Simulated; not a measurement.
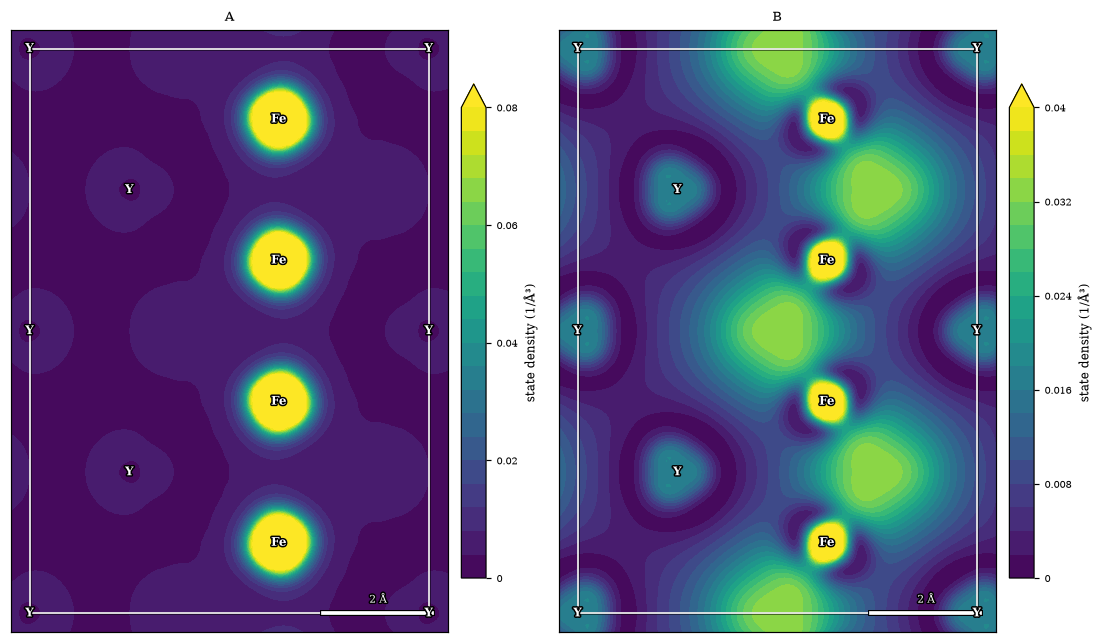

YFe2: densities of the states in two energy windows, on the (110) plane of the conventional cell.

Space group Fd-3m; the calculation finds a residual pressure of about −3 GPa at this fixed cell; spin-polarised. Net moment 6.8 μB in the 6-atom cell of the calculation; other magnetic orders weren't tried. The cell comes from a database of computed structures, not from a measurement.

Theory: DFT PBE, scalar-relativistic, plane waves, PAW.

Core electrons are frozen (PAW), so the fields are smoothed inside the atomic spheres.

Match the panels to the energy ranges (zero at the Fermi level): −6.6 to −4.4 eV and −1.2 to 0.0 eV.

Panel A: −1.2 to 0.0 eV, the filled states just under the Fermi level, mainly Fe 3d (85 %) and Y 4d (15 %).
Panel B: −6.6 to −4.4 eV, the lower third of the occupied valence band, mainly Fe 4s (60 %), Y 5s (20 %) and Fe 3d (10 %).
The characters are Löwdin shares on a minimal set of atomic orbitals.

Cost: of two timed runs behind this (inputs of 6 atoms), the shorter took 26 s of wall time and the longer 72 s, on 2 threads of Arm Neoverse N1. The hosts were shared, and the program was a development build.
